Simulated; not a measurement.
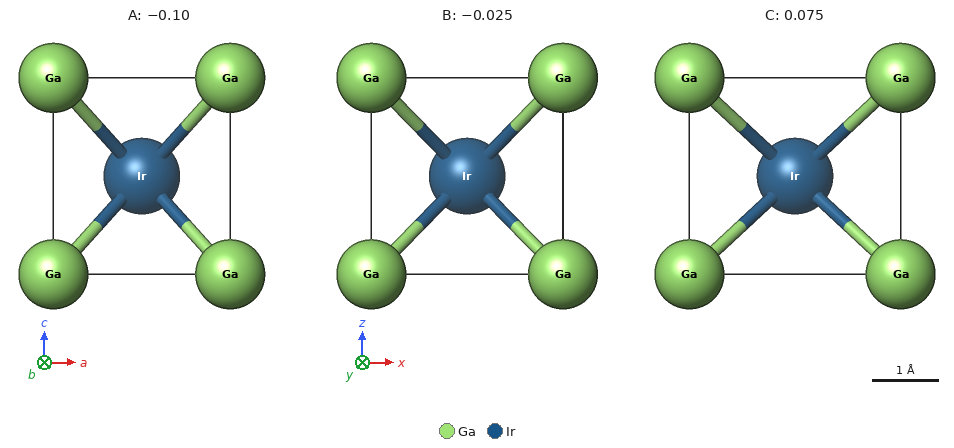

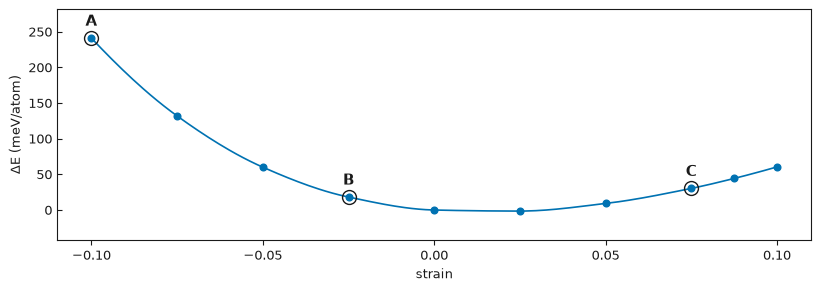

A scan of crystalline GaIr (Pm-3m): the cell is strained along x alone, with the atoms kept at their fractional coordinates. x, y and z are the Cartesian axes of the input. The lettered frames are marked on the plot. The picture is a ball-and-stick view of the cell of the calculation, seen along the b axis.

All numbers below come from an electronic-structure code, DFT PBEsol, scalar-relativistic, plane waves, PAW. Set-up: plane-wave cutoff 420 eV; k-point mesh 16 × 16 × 16; occupations gaussian; smearing width 0.15 eV; no spin polarisation. Energies (free energies at the smearing named) are counted from the cell as listed in its source, which wasn't relaxed.

Read off the main features of the energy profile.

The lowest computed point lies at the strain 0.025 (−1.5 meV/atom). The unrelaxed reference is under a pressure of 4.0 GPa, which tilts the curve. The distortion takes the space group from Pm-3m to P4/mmm. At the strain −0.10 the cell of the drawing goes a 3.004 → 2.704 Å.

The computed points:

| strain | ΔE (meV/atom) |
| --- | --- |
| −0.1000 | 241.1 |
| −0.0750 | 132.0 |
| −0.0500 | 60.1 |
| −0.0250 | 18.2 |
| 0.0000 | 0.0 |
| 0.0250 | −1.5 |
| 0.0500 | 9.2 |
| 0.0750 | 30.3 |
| 0.0875 | 44.3 |
| 0.1000 | 60.5 |

Time and hardware: 10 of the runs behind this (PBEsol single point; inputs of 2 atoms) needed 3.8 to 15 s of wall time each (median 10 s), on one thread of Arm Neoverse V1 or Arm Neoverse V2. Launch command: `dft run input.yaml --threads 1 --pin off --max-ram 2560MiB --backend cpu --events-out ev --progress --plain --runs-dir out`. The hosts were shared with other jobs. The program was a development build.
